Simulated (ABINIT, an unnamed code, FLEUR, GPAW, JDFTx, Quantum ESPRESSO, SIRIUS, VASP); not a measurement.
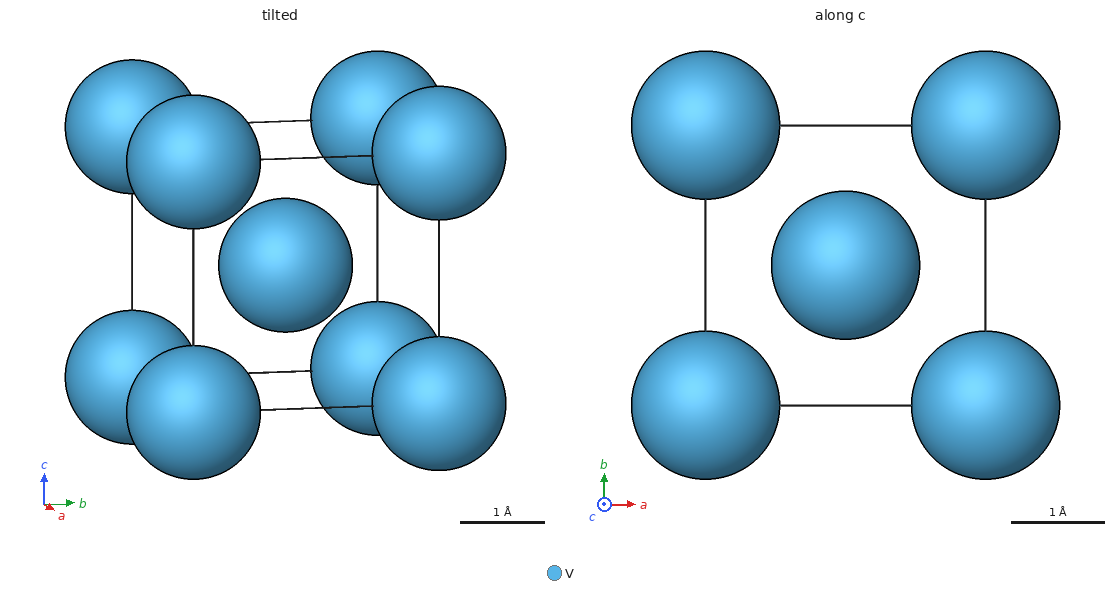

V, body-centred cubic (W type), space group Im-3m (No. 229), a = 3.029 Å, b = 3.029 Å, c = 3.029 Å, α = 90.00°, β = 90.00°, γ = 90.00° (13.89 Å³/atom). A spheres-only rendering, viewed slightly off an axis and along the c axis. One conventional unit cell is framed, with atoms on its boundary repeated. The cell is a structure as deposited in the Crystallography Open Database.

The cell was scaled uniformly, at fixed shape and fractional positions, in eight programs or potential sets. Alike in all runs: functional PBE; k mesh 12 × 12 × 12 on the run's cell of 1 atom; occupations fermi-dirac, width 0.05 eV; no spin-orbit coupling.

Energies from GPAW (PAW data 1.2.1):

| volume (Å³/atom) | E − E(lowest point) (meV/atom) |
| --- | --- |
| 13.058 | 10.54 |
| 13.336 | 1.82 |
| 13.613 | 0.00 |
| 13.891 | 4.47 |
| 14.169 | 14.66 |
| 14.447 | 29.96 |
| 14.725 | 49.98 |

### What equilibrium volume and bulk modulus do these points give?

V0 = 13.55 Å³/atom (a0 = 3.004 Å), B0 = 180 GPa and B0′ = 3.8. V0 lies 2.5 % below the volume of the cell as given.

The same fit in all programs:

| program | V0 (Å³/atom) | a0 (Å) | B0 (GPa) | B0′ |
| --- | --- | --- | --- | --- |
| GPAW (PAW data 1.2.1) | 13.55 | 3.004 | 180 | 3.8 |
| VASP (PBE potentials, release 64 V_sv) | ? | ? | ? | ? |
| ABINIT (JTH PAW PBE v2.0) | 13.51 | 3.000 | 181 | 3.9 |
| SIRIUS (PseudoDojo 0.4.1 standard) | 13.47 | 2.998 | 180 | 3.7 |
| JDFTx (PseudoDojo 0.5 standard) | 13.47 | 2.998 | 180 | 3.7 |
| unnamed code (unnamed-code PAW soft_1) | 13.46 | 2.997 | 180 | 3.7 |
| Quantum ESPRESSO (SSSP 1.3 efficiency) | 13.45 | 2.996 | 180 | 3.7 |
| FLEUR (all-electron) | 13.46 | 2.997 | 180 | 3.7 |

### What does VASP (PBE potentials, release 64 V_sv) give?

V0 = 13.48 Å³/atom, a0 = 2.999 Å, B0 = 180 GPa and B0′ = 3.7. The other rows span 13.45 to 13.55 Å³/atom and 180 to 181 GPa.

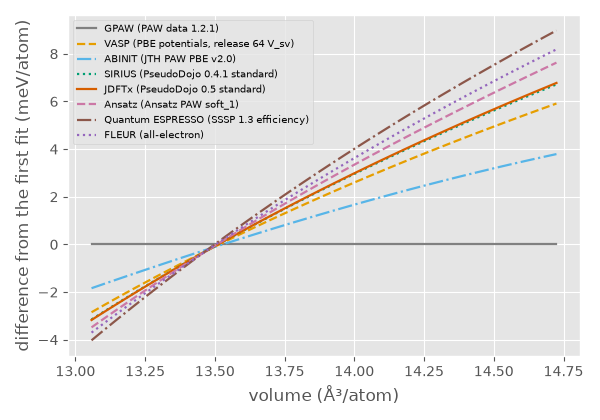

Each fitted curve, counted from its own minimum, less that of GPAW (PAW data 1.2.1). With one functional throughout, the spread comes from potentials, basis sets and numerical settings; B0′ is uncertain by a few tenths over so narrow a range. Each run keeps the magnetic state that it reached from a ferromagnetic start.

Wall-clock times, where recorded: PBE equation of state in the unnamed code, 15 s on one thread. The hosts were shared with other jobs. The unnamed code was a development build. The version of Quantum ESPRESSO was 7.5.
